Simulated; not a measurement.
Cell and atoms:

```cif
data_structure
_symmetry_space_group_name_H-M 'P 1'
_symmetry_Int_Tables_number 1
_cell_length_a 4.2804
_cell_length_b 4.2804
_cell_length_c 18.1201
_cell_angle_alpha 90.000
_cell_angle_beta 90.000
_cell_angle_gamma 90.000
_cell_volume 331.99
loop_
_atom_site_label
_atom_site_type_symbol
_atom_site_fract_x
_atom_site_fract_y
_atom_site_fract_z
_atom_site_occupancy
In1 In 0.00000 0.00000 0.33676 1
In2 In 0.50000 0.50000 0.16324 1
Ga1 Ga 0.00000 0.00000 0.00000 1
As1 As 0.50000 0.00000 0.25000 1
As2 As 0.00000 0.50000 0.07547 1
As3 As 0.00000 0.50000 0.42453 1
In3 In 0.50000 0.50000 0.83676 1
In4 In 0.00000 0.00000 0.66324 1
Ga2 Ga 0.50000 0.50000 0.50000 1
As4 As 0.00000 0.50000 0.75000 1
As5 As 0.50000 0.00000 0.57547 1
As6 As 0.50000 0.00000 0.92453 1
```

What crystal do these data define?

Answer. The structure is one of In$_{2}$GaAs$_{3}$. Symmetry: I-4m2 (No. 119), body-centred tetragonal lattice. Counting shared atoms by their share gives 4 In, 2 Ga, 6 As, or 12 atoms. The polyhedra are GaAs4 tetrahedra and InAs4 tetrahedra; they share corners. Each In atom has four As in a tetrahedral arrangement at 2.66 to 2.67 Å around it. About every Ga there are four As in a tetrahedral arrangement at 2.54 Å. As takes two kinds of site: 2d with four In in a tetrahedral arrangement at 2.66 Å; 4f with two In and two Ga in a tetrahedral arrangement (2.67 Å to In, 2.54 Å to Ga). The bonds build a three-dimensional framework.

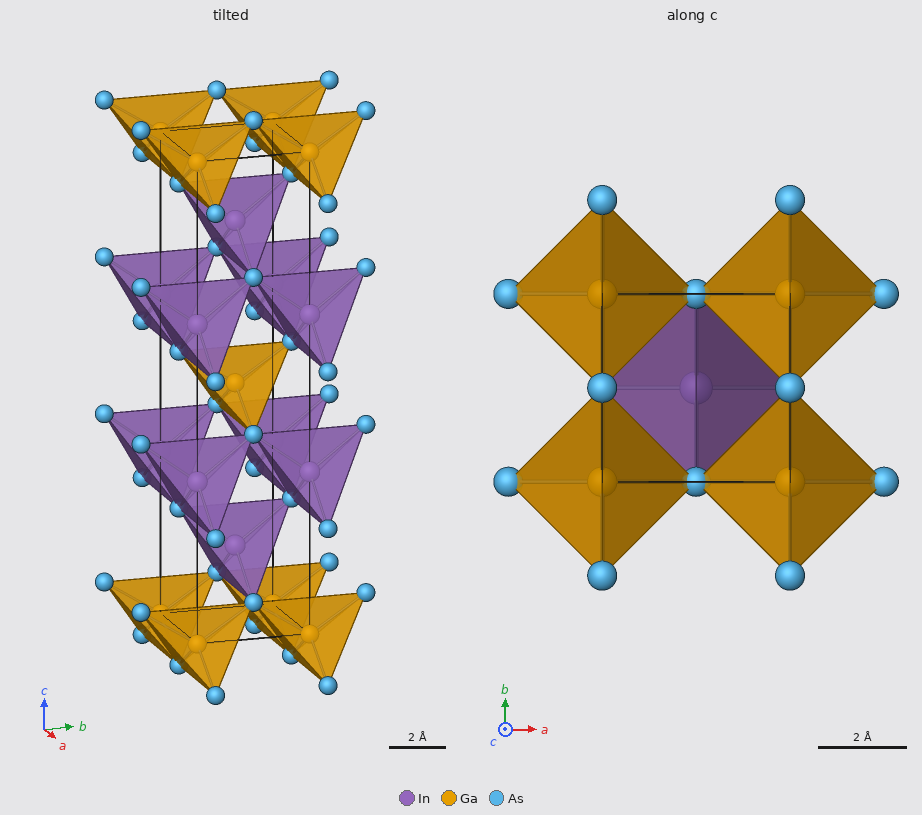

Drawn in the polyhedral manner and seen slightly off an axis and along the c axis. The parallelepiped is the conventional unit cell. A few atoms beyond the faces are included. Colours: indium purple, gallium orange, arsenic blue.

Its origin is a structure listed in the Materials Project. Earlier steps of the study may have refined or changed the cell and positions. It was set up as input for a calculation with the program.

The PBE single point behind this (6 atoms in its input) lasted 11 s of wall time on one thread of Intel Xeon at 2.7 GHz, with a peak memory of 0.34 GiB. Launch command: `dft run input.yaml --threads 1 --pin off --max-ram 2560MiB --backend cpu --events-out ev --progress --plain --runs-dir out`. The host was shared, so the time is rough. The program was a development build.
